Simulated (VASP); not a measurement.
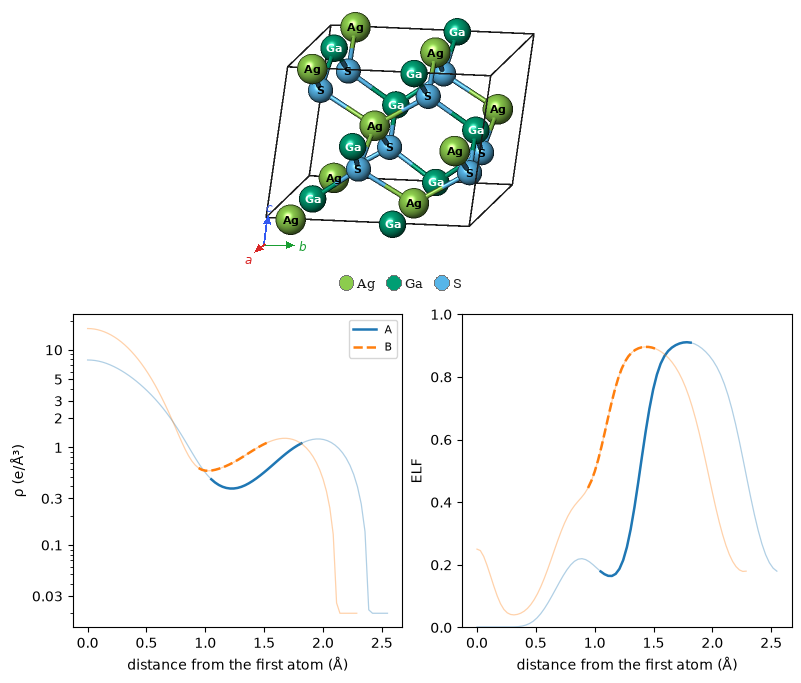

*GaAgS$_{2}$. Valence electron density and ELF along straight lines between neighbouring atoms. Thin, pale parts lie inside the atomic spheres. The structure is drawn too.*

Space group Cc; a structure from a database of computed crystals, not necessarily the ambient phase.

All numbers below come from Kohn-Sham DFT of a periodic cell, MS2, VASP PAW PBE potentials, recommended (VASP 6.6.1).

Core electrons are frozen (PAW), and the valence fields are smoothed inside the atomic spheres.

```cif
data_structure
_symmetry_space_group_name_H-M 'P 1'
_symmetry_Int_Tables_number 1
_cell_length_a 8.1329
_cell_length_b 8.1342
_cell_length_c 6.5946
_cell_angle_alpha 90.000
_cell_angle_beta 127.991
_cell_angle_gamma 90.000
_cell_volume 343.82
loop_
_atom_site_label
_atom_site_type_symbol
_atom_site_fract_x
_atom_site_fract_y
_atom_site_fract_z
_atom_site_occupancy
Ag1 Ag 0.50479 0.37704 0.49396 1
Ag2 Ag 0.00479 0.87704 0.49396 1
Ag3 Ag 0.50479 0.62296 0.99396 1
Ag4 Ag 0.00479 0.12296 0.99396 1
Ga1 Ga 0.50599 0.87527 0.49373 1
Ga2 Ga 0.00599 0.37527 0.49373 1
Ga3 Ga 0.50599 0.12473 0.99373 1
Ga4 Ga 0.00599 0.62473 0.99373 1
S1 S 0.65072 0.64530 0.74514 1
S2 S 0.15072 0.14530 0.74514 1
S3 S 0.61049 0.89343 0.24216 1
S4 S 0.11049 0.39343 0.24216 1
S5 S 0.65072 0.35470 0.24514 1
S6 S 0.15072 0.85470 0.24514 1
S7 S 0.61049 0.10657 0.74216 1
S8 S 0.11049 0.60657 0.74216 1
```

Q: Which curve belongs to which contact (Ag–S and Ga–S)? The first atom named is at distance zero.

A: Curve A: Ag–S (2.55 Å): the density is about 0.38 e/Å³ at the midpoint; the ELF peaks at about 0.90 in the valence shell of S, 0.8 Å from its nucleus, and drops to about 0.15 between the two atoms. Curve B: Ga–S (2.29 Å): ρ at the midpoint is about 0.62 e/Å³; the ELF peaks at about 0.90 in the valence shell of S, 0.9 Å from its nucleus, and is about 0.70 at the midpoint.

Time and hardware: the MS2 single point behind this (8 atoms in its input) took 23 min of wall time on one MPI rank of AMD EPYC 9R45 (Zen 5). The command was `mpirun -np 1 vasp_std > vasp.out`. The host was shared with other jobs, which can slow a run.
